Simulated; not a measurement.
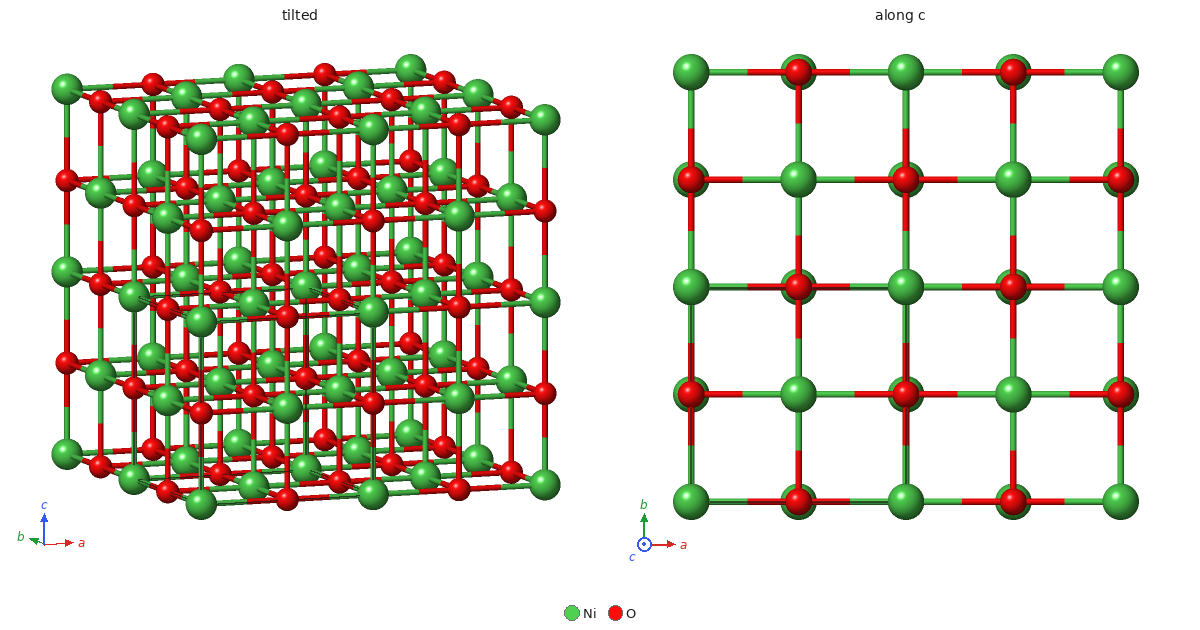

The image is a ball-and-stick drawing of a crystal, viewed slightly off an axis and along the c axis. One conventional unit cell is drawn solid; the view covers 2×2×2 cells. Cell: a = 4.210 Å, b = 4.210 Å, c = 4.210 Å, α = 90.00°, β = 90.00°, γ = 90.00°.

Give a description of the structure.

The material is NiO. The structure has Fm-3m (No. 225) symmetry and a face-centred cubic lattice. Type of structure: rock salt (NaCl type). It has 8 atoms to the cell (4 Ni, 4 O). The Ni atoms are each bonded to six O in an octahedral arrangement at about 2.1 Å. O is linked to six Ni in an octahedral arrangement at about 2.1 Å. The bonds build a three-dimensional framework.

The starting point was a structure as deposited in the Crystallography Open Database. The cell was then strained or its atoms displaced on purpose. It went into a calculation with the program.

At this level of theory the cell isn't at rest (stretched, at -24 GPa), so its distances can differ from those at equilibrium, the more so the softer the solid.

Cost: the run behind this (2 atoms in its input) took 34 s of wall time on one thread of Arm Neoverse V2, with a peak memory of 0.57 GiB. The command was `dft run input.yaml --threads 1 --pin off --max-ram 3072MiB --backend cpu --events-out ev --progress --plain --runs-dir out`. The host was shared, and the program was a development build.
